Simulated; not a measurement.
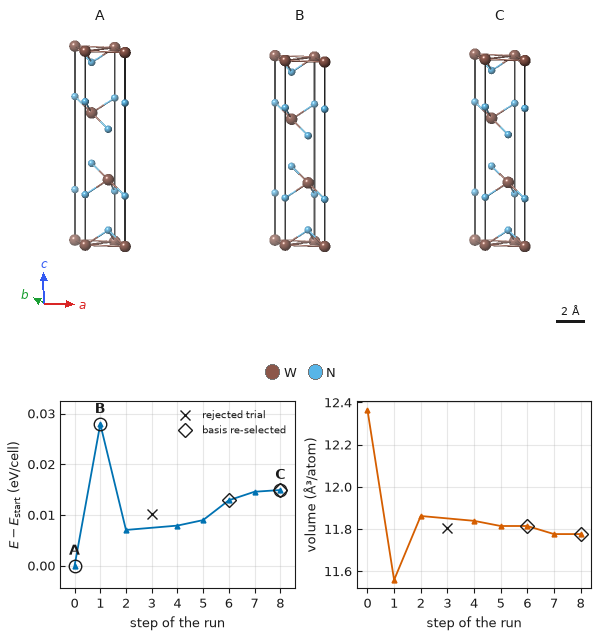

Frames of a relaxation of crystalline WN2 (set up in R-3m), marked on the history of the run. The picture is a ball-and-stick view of the conventional cell (3 times the calculation's cell), seen slightly off an axis. Lengths and directions refer to the drawn axes.

Case: relaxed at 3 GPa.

Computed with DFT PBE+D3(BJ), scalar-relativistic, plane waves, PAW.

The input:
```yaml
crystal:
  lattice:
    - [1.5029797155, 0.8677457433, 4.7404327656]
    - [-1.5029797155, 0.8677457433, 4.7404327656]
    - [0.0, -1.7354914867, 4.7404327656]
  atoms:
    - { symbol: W, position: [0.0, 0.0, 0.0] }
    - { symbol: "N", position: [0.2601650515, 0.2601650515, 0.2601650515] }
    - { symbol: "N", position: [0.7398349485, 0.7398349485, 0.7398349485] }
basis:
  ecutwfc: 420
kpoints:
  mp_grid: { grid: [12, 12, 12] }
hamiltonian:
  xc: pbe
  dispersion: d3bj
scf:
  occupations: { method: gaussian, width: 0.01 }
output:
  forces: true
  stress: true
  eigenvalues: true
relax:
  adjacent_minimum: "off"
  f_tol: 0.001
  max_steps: 60
  cell: { stress_tol: 0.02, p_target: 3.0 }
```

Run as
```bash
dft run input.yaml --threads 1 --pin off --max-ram 3072MiB --backend cpu --events-out ev --progress --plain --runs-dir out
```

Question: What happens along the run?

Answer: The energy rises by 14.9 meV per cell of the calculation in 5 accepted moves (8 points after the start). With the target pressure of 3 GPa, the enthalpy E + pV changes by −18.1 meV per cell of the calculation. Largest force component: 0.00072 eV/Å at the start, 0.00096 eV/Å at the end. The pressure goes from 0.00 to 3.00 GPa. The line search rejected the trial step at point 3 of the run. The SCF was repeated twice at an unchanged geometry on a basis and grid sized afresh for the cell, which shifted the energy by 3.9 meV per cell of the calculation at most. The largest moves relative to the cell, 0.043 Å, are those of N2 and N3. N2 goes along −c. W stays in place. The volume changes by −4.8 %, with a = b 3.006 → 2.996 Å (−0.3 %), c 14.221 → 13.632 Å (−4.1 %). Some distances before and after: W1–W1 3.006 → 2.996 Å, W1–N2 2.024 → 2.019 Å. The space group stays R-3m (No. 166). From step 0 to 1: N atoms move most (0.06 Å), volume −6.5 %, energy +27.9 meV per cell of the calculation. From step 1 to 8: N atoms move most (0.02 Å), volume +1.9 %, energy −13.0 meV per cell of the calculation.

```tsv
step	E − E(0), meV/atom	largest force component, eV/Å	pressure, GPa	volume, Å³/atom	note
0	0.00	0.0007	0.00	12.365	
1	9.31	0.1328	5.21	11.559	
2	2.35	0.0410	2.60	11.862	
3	3.39	0.1374	4.14	11.807	rejected
4	2.64	0.0000	2.94	11.839	
5	3.00	0.0002	2.99	11.815	
6	4.30	0.0003	2.82	11.815	same geometry, new basis
7	4.86	0.0009	3.01	11.777	
8	4.98	0.0010	3.00	11.777	same geometry, new basis
```

Time and hardware: the PBE+D3(BJ) cell relaxation behind this (3 atoms in its input) needed 2.3 min (wall time) on one thread of Intel Xeon at 2.5 GHz (Skylake/Cascade Lake), with a peak memory of 0.43 GiB. The host was shared with other jobs. The program was a development build.
